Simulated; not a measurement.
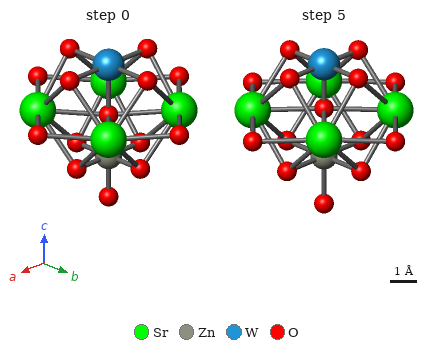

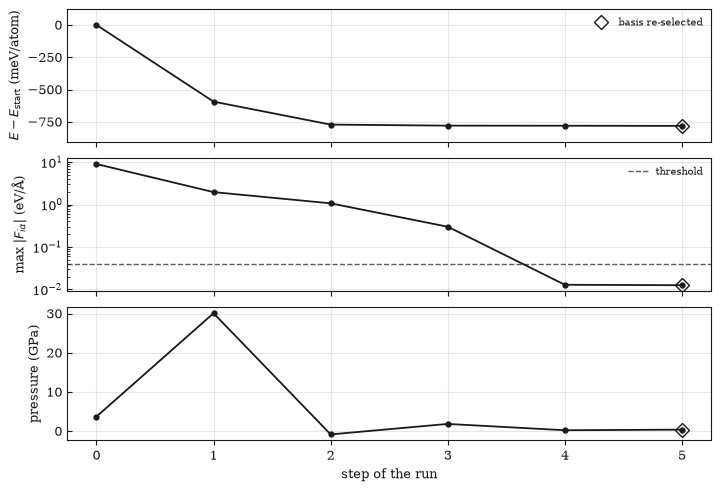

First and last geometry of a relaxation of a crystal of Sr2ZnWO6 (built on the database type) (coarse preliminary run), with the history of the run. A ball-and-stick model of the atoms within 4.2 Å of the atom that moves most (axes of the conventional cell (4 times the calculation's cell)), seen from a free direction. Lengths and directions refer to the drawn axes.

Case: structure reported for this formula (Fm-3m, No. 225).

All numbers below come from DFT PBE, scalar-relativistic, plane waves, PAW.

Input
```yaml
crystal:
  lattice:
    - [0.0, 3.978, 3.978]
    - [3.978, 0.0, 3.978]
    - [3.978, 3.978, 0.0]
  atoms:
    - { symbol: Sr, position: [0.25, 0.25, 0.25] }
    - { symbol: Sr, position: [0.75, 0.75, 0.75] }
    - { symbol: Zn, position: [0.5, 0.5, 0.5] }
    - { symbol: W, position: [0.0, 0.0, 0.0] }
    - { symbol: O, position: [0.725, 0.275, 0.275] }
    - { symbol: O, position: [0.275, 0.725, 0.275] }
    - { symbol: O, position: [0.275, 0.725, 0.725] }
    - { symbol: O, position: [0.725, 0.275, 0.725] }
    - { symbol: O, position: [0.275, 0.275, 0.725] }
    - { symbol: O, position: [0.725, 0.725, 0.275] }
basis:
  ecutwfc: 420
kpoints:
  mp_grid: { grid: [4, 4, 4] }
hamiltonian:
  xc: pbe
scf:
  occupations: { method: gaussian, width: 0.1 }
  lower_state_search: "off"
output:
  forces: true
  stress: true
  eigenvalues: true
relax:
  adjacent_minimum: "off"
  f_tol: 0.04
  max_steps: 70
  cell: { stress_tol: 0.4 }
```

Run as
```bash
dft run input.yaml --threads 1 --pin off --max-ram 2560MiB --backend cpu --events-out ev --progress --plain --runs-dir out
```

**What do the curves and the structures tell?**

It converged. The largest moves relative to the cell, 0.28 Å, are those of O5, O6, O7, O8, O9 and O10. O10 goes along +c. Sr and Zn and W stay in place. Cell: a = b = c 7.956 → 8.019 Å (+0.8 %). Volume +2.4 %. Near-neighbour distances that change, for instance: Zn3–O10 1.790 → 2.084 Å, W4–O10 2.188 → 1.926 Å, Sr1–W4 3.445 → 3.472 Å, Sr1–O10 2.820 → 2.836 Å. Bond angles that change, for instance: Sr1–O10–W4 86.0° → 91.6°, Sr1–O10–Zn3 94.0° → 88.4°, Sr1–O10–Sr1 171.9° → 176.8°. The space group stays Fm-3m (No. 225). After 4 accepted moves (5 points after the start) the energy has fallen by 782 meV per atom. The largest force component goes from 9 to 0.013 eV/Å. Pressure: 3.68 GPa at the start and 0.36 GPa at the end. At 1 point the geometry stayed and the basis and grid were re-selected for the new cell (energy shift of 1.3 meV per atom at most each time). The run took 31 s on 1 thread of Arm Neoverse V1, on a shared host, peak memory 0.4 GiB.
